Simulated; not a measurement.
System: HfS (slab).

Input

```
crystal:
  lattice:
    - [3.3985585983, 0.0, 0.0]
    - [-1.6992792991, 2.9432380824, 0.0]
    - [0.0, 0.0, 27.0791349422]
  atoms:
    - { symbol: S, position: [0.6666666667, 0.3333333333, 0.2769660115] }
    - { symbol: Hf, position: [0.0, 0.0, 0.3406900082] }
    - { symbol: S, position: [0.6666666667, 0.3333333333, 0.4044140049] }
    - { symbol: Hf, position: [0.0, 0.0, 0.4681380016] }
    - { symbol: S, position: [0.6666666667, 0.3333333333, 0.5318619984] }
    - { symbol: Hf, position: [0.0, 0.0, 0.5955859951] }
    - { symbol: S, position: [0.6666666667, 0.3333333333, 0.6593099918] }
    - { symbol: Hf, position: [0.0, 0.0, 0.7230339885] }
basis:
  ecutwfc: 420
kpoints:
  mp_grid: { grid: [12, 12, 1] }
hamiltonian:
  xc: pbe
scf:
  occupations: { method: gaussian, width: 0.1 }
output:
  forces: true
  eigenvalues: true
  write_density: true
  write_potential: true
  elf: true
  volumetric_format: npy
relax:
  adjacent_minimum: "off"
  f_tol: 0.02
  max_steps: 60
efield:
  axis: 3
  dipole_correction: true
  ramp_width: 0.04
```

Launched as:

```sh
dft run input.yaml --threads 1 --pin off --max-ram 2560MiB --backend cpu --events-out ev --progress --plain --runs-dir out
```

The fields are those of the relaxed geometry.

The calculation used an electronic-structure code, DFT PBE, scalar-relativistic, plane waves, PAW.

Predict the valence pseudo-density and electron localisation function between the atoms.

Hf–S (2.49 Å): ρ is about 0.51 e/Å³ halfway; the ELF peaks at about 0.85 in the valence shell of S, 0.8 Å from its nucleus, and is about 0.40 at the midpoint.
Hf–S (2.60 Å): the density is about 0.37 e/Å³ at the midpoint; the ELF peaks at about 0.85 in the valence shell of S, 0.8 Å from its nucleus, and is about 0.30 at the midpoint; no shared electron pair shows on this line.
Hf–S (2.68 Å): ρ is about 0.32 e/Å³ halfway; the ELF peaks at about 0.85 in the valence shell of S, 0.8 Å from its nucleus, and is about 0.25 at the midpoint; no localised pair shows between them.

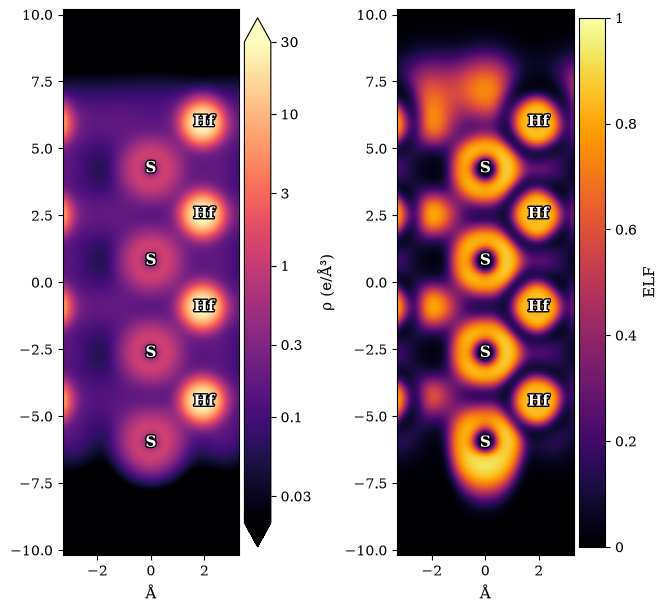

Computed valence pseudo-density and electron localisation function on the (110) plane of the calculation cell, a cut from vacuum to vacuum, in this order. 

The density is the valence pseudo-density of a PAW calculation; it isn't the true density close to the nuclei.

Time and hardware: the PBE relaxation behind this (8 atoms in its input) took 4.1 min (wall time) on one thread of Arm Neoverse V2, with a peak memory of 0.63 GiB. The host was shared with other jobs. The program was a development build.
